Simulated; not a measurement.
BN

Input

```
crystal:
  lattice:
    - [4.3982250342, 0.0, -0.0769689381]
    - [0.0, 4.3982250342, 0.0]
    - [-0.0444155909, 0.0, 2.4682378353]
  atoms:
    - { symbol: B, position: [0.1741337327, 0.8258662673, 0.5] }
    - { symbol: B, position: [0.3258662673, 0.3258662673, 0.0] }
    - { symbol: B, position: [0.6741337327, 0.6741337327, 0.0] }
    - { symbol: B, position: [0.8258662673, 0.1741337327, 0.5] }
    - { symbol: "N", position: [0.8123909516, 0.8123909516, 0.5] }
    - { symbol: "N", position: [0.3123909516, 0.6876090484, 0.0] }
    - { symbol: "N", position: [0.6876090484, 0.3123909516, 0.0] }
    - { symbol: "N", position: [0.1876090484, 0.1876090484, 0.5] }
basis:
  ecutwfc: 520.0
kpoints:
  mp_grid: { grid: [6, 6, 10] }
hamiltonian:
  xc: pbesol
  pseudopotentials: { kind: paw, paw: { folder: soft_1 } }
scf:
  occupations: { method: gaussian, width: 0.05 }
output:
  forces: true
  stress: true
  eigenvalues: true
  write_density: true
  write_potential: true
  elf: true
  volumetric_format: npy
```

Run with:

```sh
dft run input.yaml --threads 2 --pin off --max-ram 4096MiB --backend cpu --events-out ev --progress --plain --runs-dir out
```

Below, planes, directions and counts refer to the conventional cell (a = 2.47 Å, b = 4.40 Å, c = 4.97 Å, α = 90.00°, β = 117.75°, γ = 90.00°).

Space group P2₁/c; a point of a scan over the structure, not its minimum; a structure from a database of computed crystals, not necessarily the ambient phase; changed on purpose from its base cell (engineering shear strain xz -0.0350, normal strain along z -0.0275); not relaxed (largest force 0.4 eV/Å); computed pressure about 12 GPa in this cell; PAW files of the earlier set (soft_1).

Theory: DFT PBEsol, scalar-relativistic, plane waves, PAW.

In a PAW calculation such maps are meaningful between the atoms, not at the nuclei.

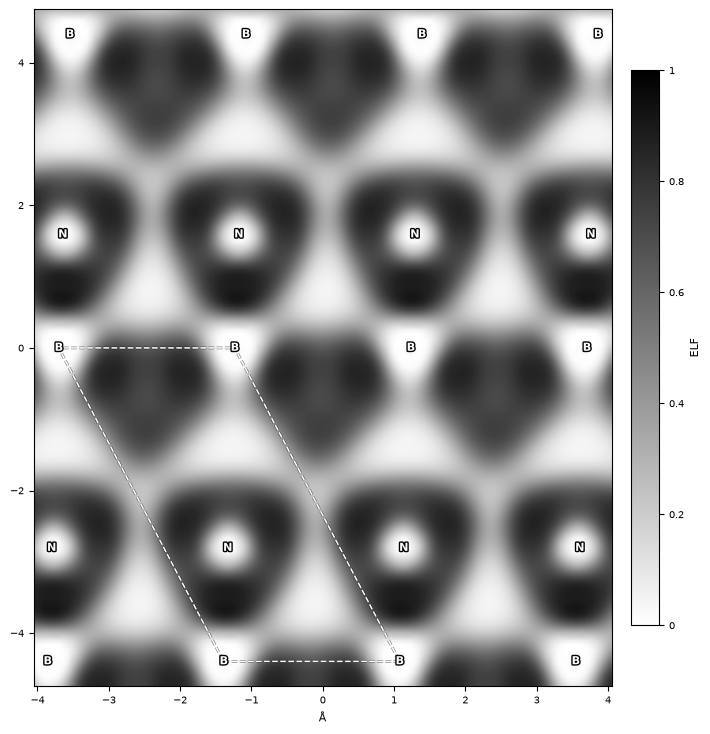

Figure 1. Electron localisation function on the (010) plane of the conventional cell.

Q: What does the map show?

A: Atoms in the plane: B and N.
Atoms just off the plane (B, 0.7 Å away and N, 0.6 Å away) can leave unmarked features too.
B–N (1.59 Å): the ELF peaks at about 0.90 between the atoms, as expected for a polar covalent bond.

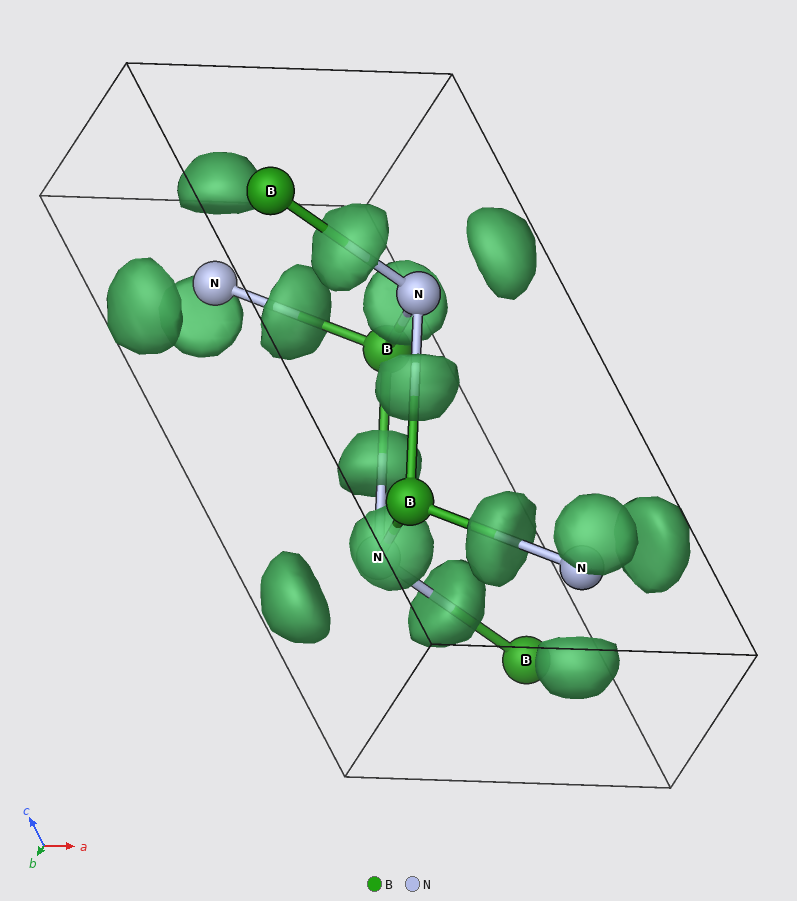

Figure 2. Isosurface of the ELF at 0.85 (green), seen at an oblique angle. Only the valence region is drawn (cores and ρ < 0.01 e/Å³ removed). Sticks mark near contacts.

Q: Where are the electrons localised?

A: The ELF exceeds this value in 16 regions between bonded B–N atoms (shared pairs), counted in one cell of 8 atoms. Regions shared between cells count once. Profiles from the grid: B–N (1.49 Å): the ELF peaks at about 0.95 between the atoms (a shared but strongly polarised pair).

Q: Does the calculation make it a metal, or give it a gap?

A: It is gapped, with a Kohn–Sham gap of 4.6 eV at the computed k-points (the band edges may lie off the mesh, which would make the gap smaller).

The PBEsol single point behind this (8 atoms in its input) needed 15 s on 2 threads of Arm Neoverse N1, with a peak memory of 0.42 GiB. The host was shared, so the time is rough. The program was a development build.
